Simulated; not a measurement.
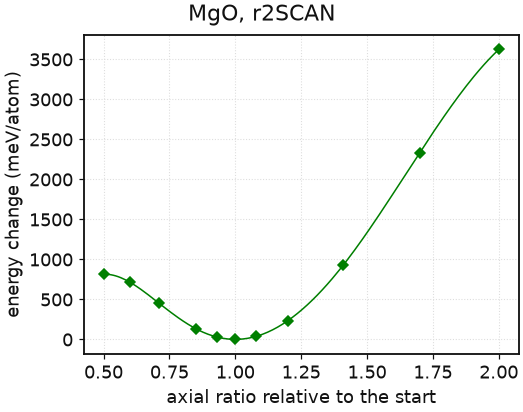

The figure shows the energy change against relative axial ratio for MgO, space group Fm-3m (No. 225).

The given structure:
```yaml
crystal:
  lattice:
    - [0.00000, 2.10211, 2.10211]
    - [2.10211, 0.00000, 2.10211]
    - [2.10211, 2.10211, 0.00000]
  atoms:
    - { symbol: Mg, position: [0.00000, 0.00000, 0.00000] }
    - { symbol: O, position: [0.50000, 0.50000, 0.50000] }
```

How it was computed, with an electronic-structure code: deformation of a crystal at fixed volume, lengths along the axis scaled against those across it, fractional coordinates fixed, by plane-wave density functional theory with PAW datasets, free energies less that of the undisturbed cell, pressure positive in compression; scalar-relativistic. Level: r2SCAN, no spin polarisation.

| setting | value |
| --- | --- |
| wave cutoff | 500 eV |
| k mesh | 10×10×10 |
| occupations | Gaussian |
| smearing width | 0.05 eV |
| k shift | (0, 0, 0) (mesh steps) |
| start | relaxed |
| path | trigonal |
| axis direction | (0.5774, 0.5774, 0.5774) (Cartesian unit vector) |

From this curve and the settings, what does the calculation give for the pressure and gap on the k mesh at the same points?

The pressure goes from −4.3 GPa at relative axial ratio 0.50 to 39.0 GPa at 2.00, not monotonically, and changes sign near 0.83. The gap on the k mesh is zero at relative axial ratio 1.70 and 2.00 and open elsewhere, at most 5.686 eV at 1.00.

```json
{"axial ratio relative to the start": "0.50", "pressure (GPa)": "-4.3", "gap on the k mesh (eV)": "3.219"}
{"axial ratio relative to the start": "0.60", "pressure (GPa)": "-2.5", "gap on the k mesh (eV)": "3.584"}
{"axial ratio relative to the start": "0.71", "pressure (GPa)": "-0.6", "gap on the k mesh (eV)": "3.896"}
{"axial ratio relative to the start": "0.85", "pressure (GPa)": "0.1", "gap on the k mesh (eV)": "4.713"}
{"axial ratio relative to the start": "0.93", "pressure (GPa)": "0.1", "gap on the k mesh (eV)": "5.269"}
{"axial ratio relative to the start": "1.00", "pressure (GPa)": "0.0", "gap on the k mesh (eV)": "5.686"}
{"axial ratio relative to the start": "1.08", "pressure (GPa)": "0.1", "gap on the k mesh (eV)": "5.339"}
{"axial ratio relative to the start": "1.20", "pressure (GPa)": "0.8", "gap on the k mesh (eV)": "4.254"}
{"axial ratio relative to the start": "1.41", "pressure (GPa)": "4.5", "gap on the k mesh (eV)": "1.210"}
{"axial ratio relative to the start": "1.70", "pressure (GPa)": "19.6", "gap on the k mesh (eV)": "0.000"}
{"axial ratio relative to the start": "2.00", "pressure (GPa)": "39.0", "gap on the k mesh (eV)": "0.000"}
```

Caveats: gap closes along the scan on a mesh chosen for the insulator; no spin polarisation, a magnetic state may lie lower.

Cost: 11 of the runs behind this (r2SCAN single point; inputs of 2 atoms) took 2 to 5.8 s of wall time each (median 3.7 s), on one thread of Arm Neoverse V1. Launch command: `dft run input.yaml --threads 1 --pin off --max-ram 2560MiB --backend cpu --events-out ev --progress --plain --runs-dir out`. The hosts were shared with other jobs. The program was a development build.
